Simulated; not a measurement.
A series of calculations on BiBrO

**1. Relaxation**

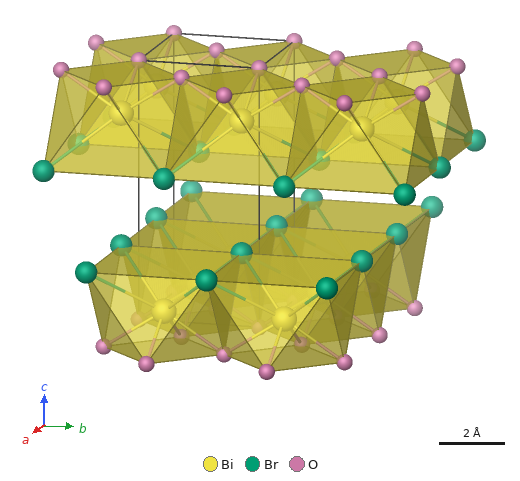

Starting structure of solid BiBrO (set up in P4/nmm). The picture is a polyhedral view of the cell of the calculation, repeated 2 × 2 × 1 with one cell outlined, seen slightly off an axis.

Case: volume × 0.97, shape and atoms relaxed.

Method: DFT PBEsol, scalar-relativistic, plane waves, PAW.

The input:
```yaml
crystal:
  lattice:
    - [3.8665267664, 0.0, 0.0]
    - [0.0, 3.8665267664, 0.0]
    - [0.0, 0.0, 8.1974611551]
  atoms:
    - { symbol: Bi, position: [0.0, 0.5, 0.1513860836] }
    - { symbol: Bi, position: [0.5, 0.0, 0.8486139164] }
    - { symbol: Br, position: [0.0, 0.5, 0.6621620505] }
    - { symbol: Br, position: [0.5, 0.0, 0.3378379495] }
    - { symbol: O, position: [0.0, 0.0, 0.0] }
    - { symbol: O, position: [0.5, 0.5, 0.0] }
basis:
  ecutwfc: 420
kpoints:
  mp_grid: { grid: [8, 8, 4] }
hamiltonian:
  xc: pbesol
scf:
  occupations: { method: gaussian, width: 0.02 }
output:
  forces: true
  stress: true
  eigenvalues: true
relax:
  adjacent_minimum: "off"
  f_tol: 0.01
  max_steps: 30
  cell: { stress_tol: 0.1, fix: [volume] }
```

Run as
```bash
dft run input.yaml --threads 1 --pin off --max-ram 2560MiB --backend cpu --events-out ev --progress --plain --runs-dir out
```

> What does the optimiser find from here?

The largest moves relative to the cell, 0.057 Å, are those of Br3 and Br4. Br4 goes along +c. Largest moves by element: Br 0.057 Å, Bi 0.035 Å. O stays in place. The drawn cell changes at constant volume: a = b 3.867 → 3.903 Å (+0.9 %), c 8.197 → 8.045 Å (−1.9 %). Among the contacts that change: Bi1–O5 2.297 → 2.319 Å, Bi1–Br4 3.132 → 3.152 Å. The space group stays P4/nmm (No. 129). After 3 accepted moves (4 points after the start) the energy has fallen by 25.6 meV per cell of the calculation. Largest force component: 0.37 eV/Å at the start, 0.0095 eV/Å at the end. Pressure: 2.88 GPa at the start and 0.72 GPa at the end. At 1 point the geometry stayed and the basis and grid were re-selected for the new cell (energy shift of 0.5 meV per cell of the calculation at most each time).

After the run, drawn alike:

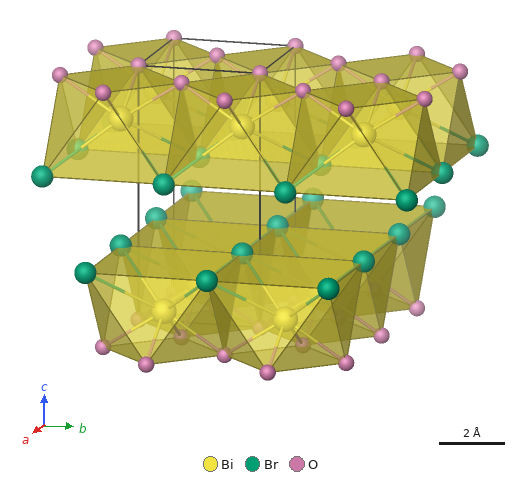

Limits of the set-up: without a dispersion correction the spacing of layers or molecules that only dispersion holds together is unreliable.

**2. Relaxation**

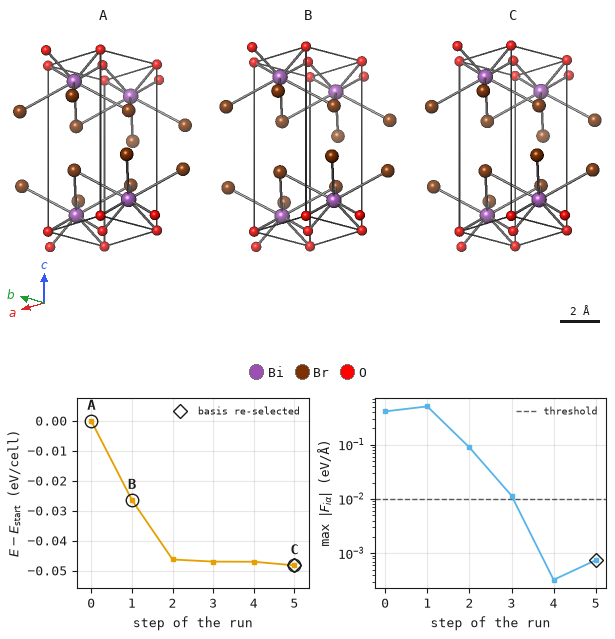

Frames of a relaxation of crystalline BiBrO (set up in P4/nmm), marked on the history of the run. Style: ball-and-stick. Shown: the cell of the calculation, from a free direction.

Case: volume × 1.10, shape and atoms relaxed.

Theory: DFT PBEsol, scalar-relativistic, plane waves, PAW.

Input file:
```yaml
crystal:
  lattice:
    - [3.9541654636, 0.0, 0.0]
    - [0.0, 3.9541654636, 0.0]
    - [0.0, 0.0, 8.8885860882]
  atoms:
    - { symbol: Bi, position: [0.0, 0.5, 0.142991452] }
    - { symbol: Bi, position: [0.5, 0.0, 0.857008548] }
    - { symbol: Br, position: [0.0, 0.5, 0.6786754309] }
    - { symbol: Br, position: [0.5, 0.0, 0.3213245691] }
    - { symbol: O, position: [0.0, 0.0, 0.0] }
    - { symbol: O, position: [0.5, 0.5, 0.0] }
basis:
  ecutwfc: 420
kpoints:
  mp_grid: { grid: [8, 8, 4] }
hamiltonian:
  xc: pbesol
scf:
  occupations: { method: gaussian, width: 0.02 }
output:
  forces: true
  stress: true
  eigenvalues: true
relax:
  adjacent_minimum: "off"
  f_tol: 0.01
  max_steps: 30
  cell: { stress_tol: 0.1, fix: [volume] }
```

Command:
```bash
dft run input.yaml --threads 1 --pin off --max-ram 2560MiB --backend cpu --events-out ev --progress --plain --runs-dir out
```

**Describe the path.**

Over 4 accepted moves (5 points after the start) the energy falls by 48.2 meV per cell of the calculation. Largest force component: 0.41 eV/Å at the start, 0.00074 eV/Å at the end. The pressure goes from −3.23 to −0.43 GPa. At 1 point the geometry stayed and the basis and grid were re-selected for the new cell (energy shift of 1.2 meV per cell of the calculation at most each time). The largest moves relative to the cell, 0.11 Å, are those of Br3 and Br4. Br3 goes along +c. By element the largest moves are Br 0.11 Å, Bi 0.05 Å. O stays in place. The drawn cell changes at constant volume: a = b 3.954 → 3.903 Å (−1.3 %), c 8.889 → 9.123 Å (+2.6 %). Some distances before and after: Bi1–Br4 3.214 → 3.174 Å, Bi1–O5 2.350 → 2.321 Å. The space group stays P4/nmm (No. 129). Energy changes below include the shifts from bases selected anew. From step 0 to 1: Br atoms move most (0.14 Å), energy −26.4 meV per cell of the calculation. From step 1 to 5: Br atoms move most (0.04 Å), energy −21.8 meV per cell of the calculation.

Limits of the set-up: without a dispersion correction the spacing of layers or molecules that only dispersion holds together is unreliable.

**3. A change**

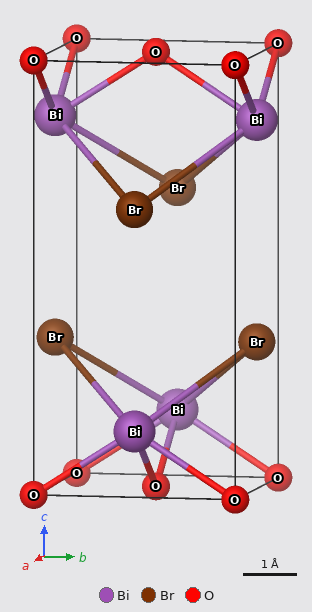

Reference structure: a crystal of BiBrO (set up in P4/nmm). A ball-and-stick model of the cell of the calculation, seen slightly off an axis.

Theory: DFT PBEsol, scalar-relativistic, plane waves, PAW. Set-up: plane-wave cutoff 420 eV; k-point mesh 8 × 8 × 4; occupations gaussian; smearing width 0.02 eV; no spin polarisation.

Now this is done to it. The volume is changed by −6.0 %. The cell's shape and the atoms are relaxed at that volume.

### Predict the response.

Energy change: +5.7 meV per atom. Pressure: 0.0 GPa before, 1.7 GPa after. The volume changes by −6.0 %, with a = b 3.906 → 3.900 Å (−0.2 %), c 8.281 → 7.808 Å (−5.7 %). The largest moves relative to the cell, 0.11 Å, are those of Br atoms. Largest moves by element: Br 0.11 Å, Bi 0.07 Å. O stays in place. Some distances before and after: Bi–Br 3.164 → 3.137 Å, Bi–O 2.321 → 2.316 Å. The space group stays P4/nmm (No. 129).

Drawn alike, the variant:

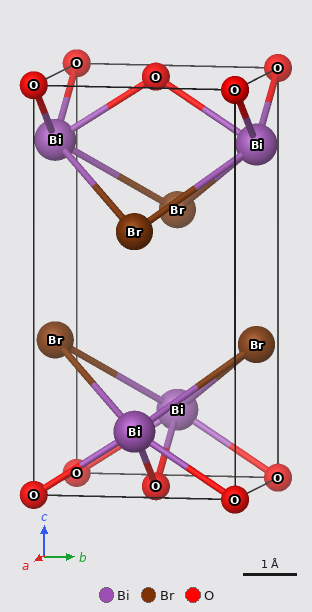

Limits of the set-up: without a dispersion correction the spacing of layers or molecules that only dispersion holds together is unreliable.
